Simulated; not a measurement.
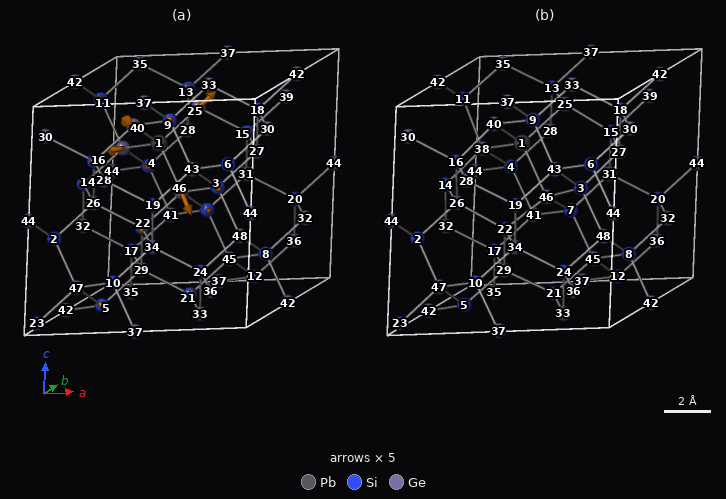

The structure of a defect cell of composition Si$_{23}$Ge$_{24}$Pb before (left) and after (right) a relaxation, at one scale. The orange arrows give the displacements, magnified 5 times.

Style: ball-and-stick. Shown: the cell of the calculation (origin shifted), slightly off an axis.

Case: Pb on a Si site (b), charge +0, atoms relaxed at the host's cell.

Level of theory: DFT PBE, scalar-relativistic, plane waves, PAW. Set-up: plane-wave cutoff 420 eV; k-point mesh 2 × 2 × 2; occupations gaussian; smearing width 0.02 eV; mesh shifted by (0.5, 0.5, 0.5); no spin polarisation; atoms relaxed in a fixed cell; force threshold 0.025 eV/Å; at most 45 steps.

Q: What changed between the two?

A: The largest moves, 0.23 Å, are those of Ge38, Ge40 and Ge46. Ge46 goes roughly along [2 −1 −3]. By element the largest moves are Ge 0.23 Å, Si 0.06 Å, Pb 0.01 Å. The cell stays as it was. Some distances before and after: Pb1–Ge38 2.419 → 2.655 Å, Pb1–Ge25 2.437 → 2.657 Å, Si14–Ge38 2.437 → 2.405 Å, Si11–Ge38 2.419 → 2.390 Å. Bond angles that change, for instance: Ge37–Si9–Ge40 109.2° → 104.1°, Ge25–Si21–Ge45 109.8° → 104.8°, Pb1–Ge46–Si7 109.2° → 104.3°. After 3 geometry steps the energy has fallen by 1.269 eV per cell of the calculation. The largest force component goes from 2.9 to 0.009 eV/Å.

Timing: a run of the PBE relaxation behind this (48 atoms in its input) took 2.5 min on 4 threads of Arm Neoverse V1, with a peak memory of 2.8 GiB. Command: `dft run input.yaml --threads 4 --pin off --max-ram 6144MiB --backend cpu --events-out ev --progress --plain --runs-dir out`. The machine was shared with other jobs. The program was a development build.
